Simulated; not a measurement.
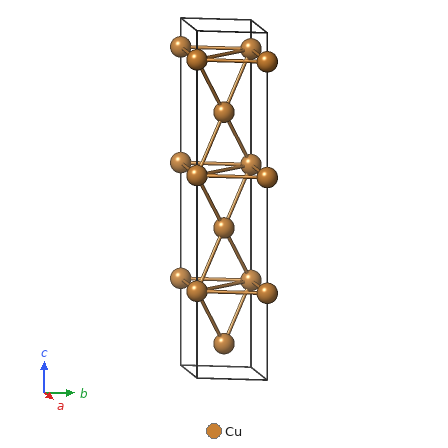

System: Cu, space group I4/mmm (No. 139). The picture shows the cell.

Structure:
```
CELL_PARAMETERS angstrom
-1.44279 -1.44279 -1.37608
-1.44279 -1.44279 1.37608
-8.65676 8.65676 0.00000
ATOMIC_POSITIONS crystal
Cu 0.50000 0.50000 0.08332
Cu 0.00000 0.00000 0.91665
Cu 0.50000 0.50000 0.41665
Cu 0.00000 0.00000 0.24998
Cu 0.50000 0.50000 0.74998
Cu 0.00000 0.00000 0.58332
```

Computed with an electronic-structure code: rigid slide of a crystal across a plane by tilting cell vector c, one fault a cell, unrelaxed, by plane-wave density functional theory with PAW datasets, free energies less that of the undisturbed cell; scalar-relativistic. Level: PBEsol, no spin polarisation.

- wave cutoff: 420 eV
- k mesh: 20×20×4
- occupations: Gaussian
- smearing width: 0.15 eV
- k shift: (0, 0, 0) (mesh steps)
- start: as given
- height of the cut: 0 (fraction of cell vector c)
- slip vector: (1, -1) (multiples of cell vectors a and b)

The points at slip 0.6, 0.7, 0.8 and 0.9 follow from computed ones by symmetry.

What does the calculation give for the fault energy and shear traction against slip? The slip takes the values 0.0, 0.1, 0.2, 0.3, 0.4, 0.5, 0.6, 0.7, 0.8, 0.9.

The highest fault energy among the points, a lower bound to the barrier to rigid slip along this vector, is 2210 mJ/m² at slip 0.5; no local minimum, hence no metastable fault, shows among the points. The shear traction goes from 0.00 GPa at slip 0.0 to −13.06 GPa at 0.9, not monotonically, with a high of 25.08 GPa at 0.3 and a low of −25.08 GPa at 0.7. The spacing at cut is 2.04 Å.

| slip (fraction of the slip vector) | fault energy (mJ/m²) | shear traction (GPa) |
| --- | --- | --- |
| 0.0 | 0.0 | 0.00 |
| 0.1 | 182.9 | 13.06 |
| 0.2 | 689.6 | 22.88 |
| 0.3 | 1371.9 | 25.08 |
| 0.4 | 1970.3 | 16.62 |
| 0.5 | 2209.5 | −0.02 |
| 0.6 | 1970.3 | −16.62 |
| 0.7 | 1371.9 | −25.08 |
| 0.8 | 689.6 | −22.88 |
| 0.9 | 182.9 | −13.06 |

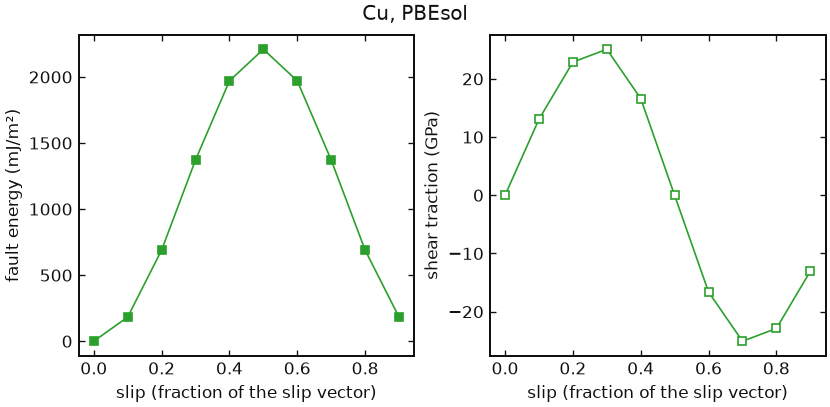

Keep in mind: reference crystal is not relaxed.

Time and hardware: 6 of the runs behind this (PBEsol single point; inputs of 6 atoms) took 15 to 21 s of wall time each (median 17 s), on 2 threads of AMD EPYC 9R45 (Zen 5) or Intel Xeon Platinum 8559C (Emerald Rapids). Launch command: `dft run input.yaml --threads 2 --pin off --max-ram 5120MiB --backend cpu --events-out ev --progress --plain --runs-dir out`. The hosts were shared with other jobs. The program was a development build.
